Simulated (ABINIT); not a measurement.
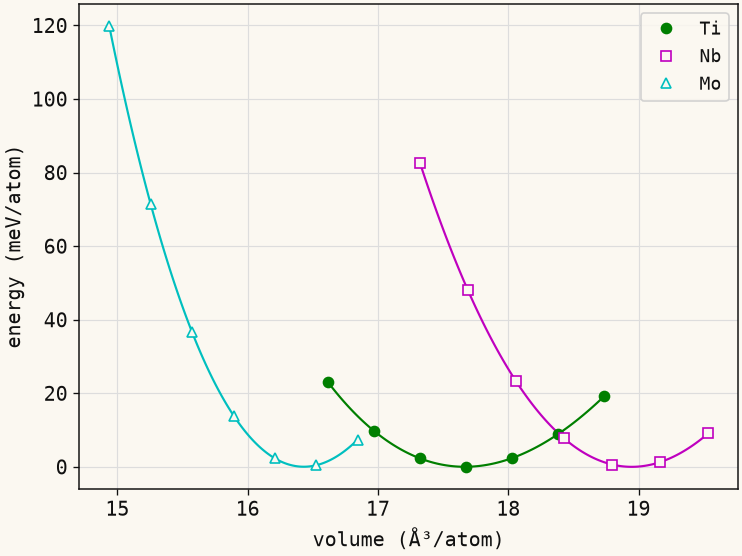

The figure shows the energy against volume, with one curve for each element, for Mo, Nb and Ti (all in space group Im-3m (No. 229)).

Calculation (ABINIT 10.8.3): plane-wave DFT, no spin polarisation; energies at scaled volumes of the given cell, shape and fractions fixed, counted from the fit's minimum, third-order Birch-Murnaghan fit. Level: rPW86PBE.

```json
{"setting": "occupations", "value": "Fermi–Dirac"}
{"setting": "smearing width", "value": "0.05 eV"}
{"setting": "potentials", "value": "JTH PAW PBE v2.0"}
```

Settings that differ: Ti: wave cutoff 408 eV, k mesh 11×11×11; Nb: wave cutoff 435 eV, k mesh 11×11×11; Mo: wave cutoff 408 eV, k mesh 12×12×12.

**Order the curves by fitted equilibrium volume, smallest first.**

Mo 16.431, Ti 17.667, Nb 18.948 Å³/atom.

**Order the curves by fitted bulk modulus, smallest first.**

Ti 105.6, Nb 167.3, Mo 237.4 GPa.

Limits of the calculation: pressures at fixed basis lie under the slope of the energies.

Cost: 3 timed runs behind this (rPW86PBE equation of state) needed 37 to 60 s of wall time each, on one thread of various Arm Neoverse and Intel Xeon processors. Launch command: `abinit run.abi > log 2>&1`. The hosts were shared, so the times are rough.
